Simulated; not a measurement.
Take the following structure.

Space group Cmcm (No. 63). a = 3.981 Å, b = 11.238 Å, c = 4.256 Å, α = 90.00°, β = 90.00°, γ = 90.00°
```tsv
atom	site	symmetry	x	y	z
In	4c	m2m	0.0000	0.6097	0.7500
Cl	4c	m2m	0.5000	0.6596	0.2500
```

Question: Interpret the file: composition, symmetry and coordination.

Answer: The solid is InCl. The symmetry is that of Cmcm (No. 63), on a base-centred orthorhombic lattice. The cell has 8 atoms, namely 4 In, 4 Cl. The polyhedra are InCl5 square pyramids; they share corners and edges. Each In atom has five Cl in a distorted square pyramidal arrangement at 2.59 to 2.97 Å around it. The coordination shell of Cl holds five In in a distorted square pyramidal arrangement at 2.59 to 2.97 Å. The contacts within bonding distance build InCl layers parallel to (010).

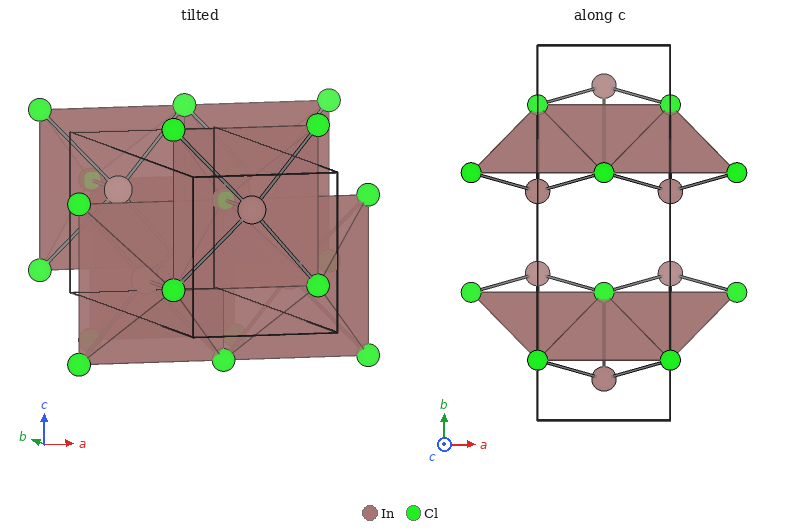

The crystal in a polyhedral representation, seen slightly off an axis and along the c axis. The wireframe shows the conventional unit cell. Some atoms of the next cells are drawn as well.

The cell started as a structure listed in the Materials Project. The cell was then strained or its atoms displaced on purpose. A calculation with the program used it as input.

At this level of theory the cell isn't at rest (compressed, at 6 GPa and forces up to 0.9 eV/Å), so its distances can differ from those at equilibrium, the more so the softer the solid.

Timing: the PBEsol single point behind this (4 atoms in its input) needed 13 s of wall time on one thread (processor not recorded). The command was `dft run input.yaml --threads 1 --pin off --max-ram 1228MiB --backend cpu --events-out ev --progress --plain --runs-dir out`. The program was a development build.
